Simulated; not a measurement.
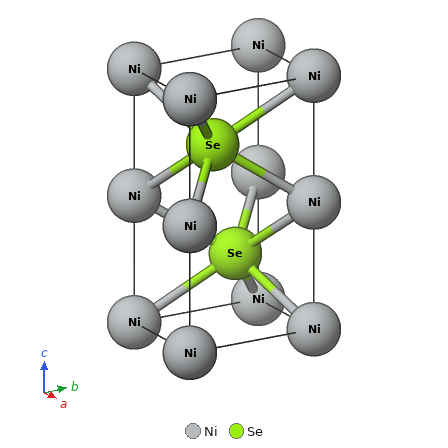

System: NiSe, space group P6_3/mmc (No. 194). The picture shows the conventional cell.

Starting cell:
```
Ni Se
1.0
     3.64816    0.00000    0.00000
    -1.82408    3.15940    0.00000
     0.00000    0.00000    5.10428
Ni Se
2 2
Cartesian
  0.0000 0.0000 0.0000
  0.0000 0.0000 2.5521
  0.0000 2.1063 1.2761
  1.8241 1.0531 3.8282
```

Computed with an electronic-structure code: plane-wave density functional theory, PAW datasets, Gaussian smearing 0.15 eV: harmonic lattice thermodynamics at fixed volume from displacements in the supercell given; kB is Boltzmann's constant. Level: PBEsol, collinear spin. The state reached is without moments.

- PAW set: soft_2
- wave cutoff: 420 eV
- symmetry use: detected
- k mesh of unit cell: 10×10×8
- supercell: (2, 2, 2)

What does the calculation give for the phonon free energy, phonon entropy and phonon heat capacity against temperature? The temperature takes the values 100, 200, 300, 400, 500, 600, 700, 800, 900, 1000 K.

The phonon free energy falls from 22 meV/atom at temperature 100 K to −423 meV/atom at 1000 K. The phonon entropy rises from 1.533 kB/atom at temperature 100 K to 7.923 kB/atom at 1000 K. The phonon heat capacity rises from 2.094 kB/atom at temperature 100 K to 2.988 kB/atom at 1000 K. The zero point phonon energy is 27 meV/atom.

```csv
temperature (K),phonon free energy (meV/atom),phonon entropy (kB/atom),phonon heat capacity (kB/atom)
100,22,1.533,2.094
200,1,3.235,2.719
300,-32,4.371,2.870
400,-73,5.206,2.925
500,-121,5.862,2.952
600,-174,6.401,2.966
700,-231,6.859,2.975
800,-292,7.257,2.981
900,-356,7.608,2.985
1000,-423,7.923,2.988
```

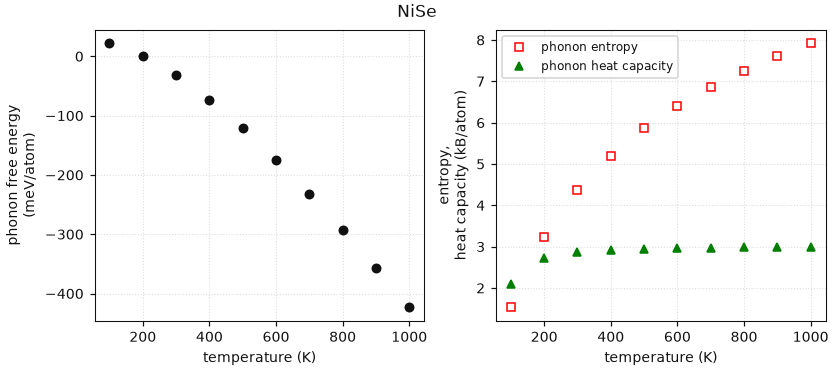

Caveats: a metal or a gap under 0.1 eV, low and unstable modes depend on mesh and smearing.

Time and hardware: the PBEsol phonon run behind this took 22 min of wall time on 4 threads of Arm Neoverse V2, with a peak memory of 6.2 GiB. The command was `dft run input.yaml --threads 4 --pin off --max-ram 7168MiB --backend cpu --events-out ev --progress --plain --runs-dir out`. The host was shared, so the time is rough. The program was a development build.
